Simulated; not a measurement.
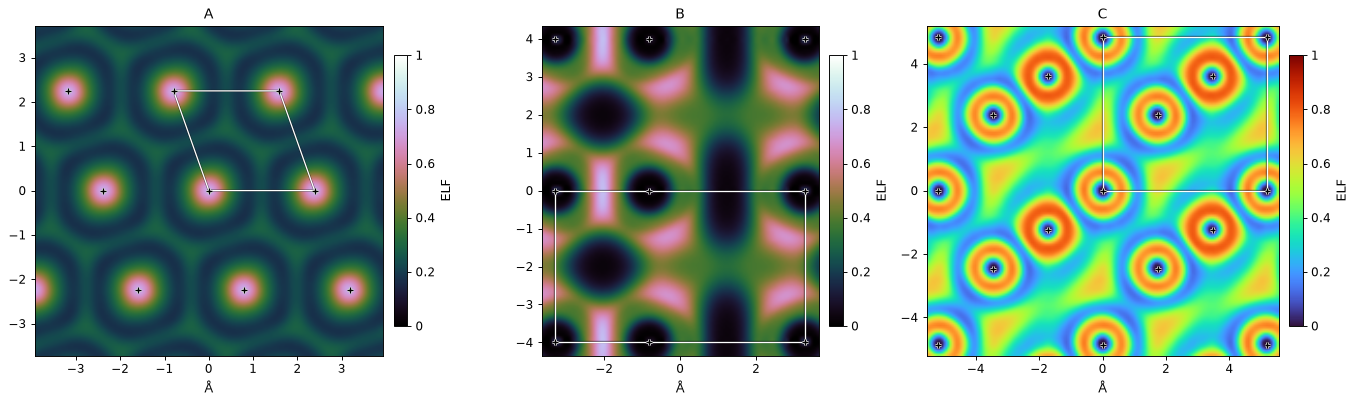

The ELF of 3 systems, each on a plane through atoms (crosses mark nuclei in the plane).

Computed with DFT PBEsol, scalar-relativistic, plane waves, PAW.

System 1: Ta$_{2}$N, the (010) plane of the conventional cell. Space group P-31m; a cell that goes back to a database of computed crystals (as listed there, or changed since), not necessarily the ambient phase; computed pressure about 12 GPa in this cell; computed without spin polarisation.

```xyz
9
Lattice="5.1982 0.0000 0.0000 -2.5991 4.5018 0.0000 0.0000 0.0000 4.8566" Properties=species:S:1:pos:R:3 pbc="T T T"
Ta    1.7323    3.0004    3.6582
Ta   -0.8668    1.5014    3.6582
Ta    1.7336    0.0000    3.6582
Ta    0.8668    1.5014    1.1984
Ta   -1.7323    3.0004    1.1984
Ta    3.4645    0.0000    1.1984
N     2.5991    1.5006    2.4283
N     0.0000    3.0012    2.4283
N     0.0000    0.0000    0.0000
```

System 2: Ge, the (11̄0) plane of the conventional cell. Space group P6₃/mmc; a cell that goes back to a database of computed crystals (as listed there, or changed since), not necessarily the ambient phase.

```
Ge
1.0
     3.99864    0.00000    0.00000
    -1.99932    3.46292    0.00000
     0.00000    0.00000    6.59206
Ge
4
Direct
  0.66667 0.33333 0.06278
  0.33333 0.66667 0.56278
  0.66667 0.33333 0.43722
  0.33333 0.66667 0.93722
```

System 3: Ni, the (001) plane of the calculation cell. Space group Im-3m; a cell that goes back to a database of computed crystals (as listed there, or changed since), not necessarily the ambient phase; spin-polarised.

```
Ni
1.0
    -1.37754    1.37754   -1.37754
    -1.37754   -1.37754    1.37754
     0.00000    8.26523    8.26523
Ni
6
Direct
  0.00000 0.00000 0.00000
  0.50000 0.50000 0.16667
  0.00000 0.00000 0.33333
  0.50000 0.50000 0.50000
  0.00000 0.00000 0.66667
  0.50000 0.50000 0.83333
```

Q: Match each panel to its system.

A: Panel A is system 3, Ni: the plane holds Ni. Ni–Ni (2.39 Å): the ELF is about 0.25 at the midpoint; no shared electron pair shows on this line. Panel B is system 2, Ge: the plane holds Ge. Ge–Ge (2.47 Å): the ELF peaks at about 0.75 between the atoms. Panel C is system 1, Ta$_{2}$N: the plane holds Ta and N. Ta–N (2.12 Å): the ELF peaks at about 0.80 in the valence shell of N, 0.6 Å from its nucleus, and drops to about 0.20 between the two atoms: no shared electron pair shows on this line.

Timing: 3 timed runs behind this (inputs of 4 to 9 atoms) needed 24 s to 3.9 min of wall time each, on 2 threads of various Arm Neoverse and Intel Xeon processors. Among them: PBEsol cell relaxation (4 atoms), 24 s; PBEsol single point (6 atoms), 3.9 min. Launch command: `dft run input.yaml --threads 2 --pin off --max-ram 5120MiB --backend cpu --events-out ev --progress --plain --runs-dir out`. This isn't a like-for-like benchmark. The hosts were shared, so the times are rough. The program was a development build.
